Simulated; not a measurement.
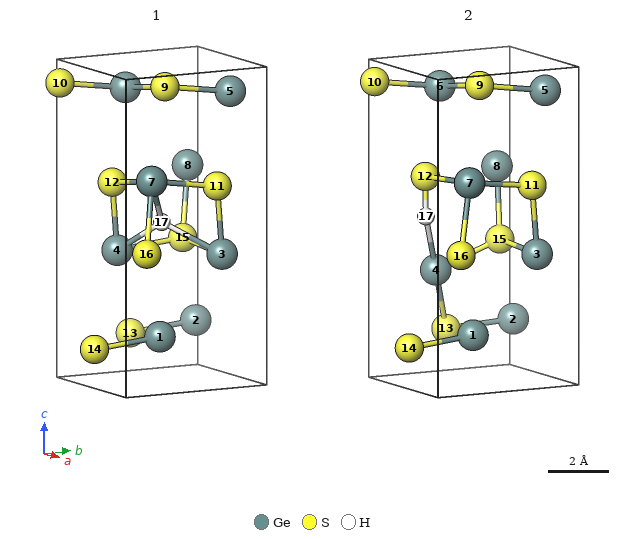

Two geometries of a defect cell of composition Ge8HS8 (cell charge +1), drawn at one scale. One is the start of a relaxation, the other its converged end. A ball-and-stick model of the cell of the calculation (origin shifted), seen slightly off an axis.

The calculation used an electronic-structure code, DFT PBE, scalar-relativistic, plane waves, PAW. Set-up: plane-wave cutoff 420 eV; k-point mesh 3 × 3 × 2; occupations gaussian; smearing width 0.02 eV; mesh shifted by (0, 0, 0.5); no spin polarisation; atoms relaxed in a fixed cell; force threshold 0.02 eV/Å; at most 60 steps.

Which of the two is the end point?

Answer. Structure 2 is the relaxed one. Case: H interstitial, charge +1, atoms relaxed. H17 moves most: 1.65 Å roughly along [−1 −1 0]. By element the largest moves are H 1.65 Å, Ge 0.85 Å, S 0.34 Å. The cell stays as it was. Some distances before and after: Ge3–H17 2.306 → 3.951 Å, Ge4–S12 2.463 → 3.574 Å, Ge4–S13 3.424 → 2.503 Å, S12–H17 2.159 → 1.371 Å. New near contacts form, among them: Ge4–S13 (3.42 → 2.50 Å), S12–H17 (2.16 → 1.37 Å). Near contacts open, among them: Ge4–S12 (2.46 → 3.57 Å). Bond angles that change, for instance: Ge7–S11–Ge8 96.4° → 86.7°, Ge7–S12–Ge8 96.4° → 104.1°, Ge4–S15–Ge8 106.2° → 113.4°. The energy falls by 1.972 eV per cell of the calculation in 14 geometry steps. The largest force component goes from 0.48 to 0.019 eV/Å. The run took 2.7 min on 4 threads of Arm Neoverse V1, with other jobs on the host, peak memory 0.92 GiB.

Limits of the set-up: the periodic images lie only 5.8 Å apart, so the values are limited by the cell's size; the cell is charged, on a uniform background, and energies carry no finite-size correction.
